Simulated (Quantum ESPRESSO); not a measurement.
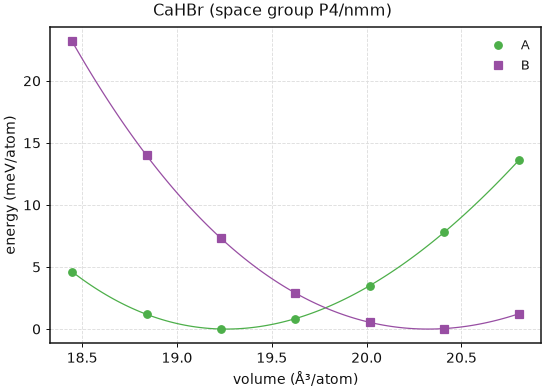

The figure shows the energy against volume, with one curve for each functional, for CaHBr (space group P4/nmm). The labels are replaced by letters. In alphabetical order the cases are: PBE; PBEsol.

Method: plane-wave DFT, no spin polarisation; energies at scaled volumes of the given cell, shape and fractions fixed, counted from the fit's minimum, third-order Birch-Murnaghan fit (Quantum ESPRESSO 7.5). All runs: no spin polarisation.

k mesh 7×7×4; occupations Fermi–Dirac; smearing width 0.05 eV.

Question: Which letter stands for which functional?

Answer: A: PBEsol; B: PBE.

Caveats: the atomic fractions, and in a volume scan the shape, are frozen while scaling, which makes layered, chain and framework solids too stiff.

Cost: 16 timed runs behind this (inputs of 6 atoms) took 23 s to 3 min of wall time each (median 25 s), on 2 MPI ranks of AMD EPYC 9R45 (Zen 5). The hosts were shared with other jobs, which can slow a run.
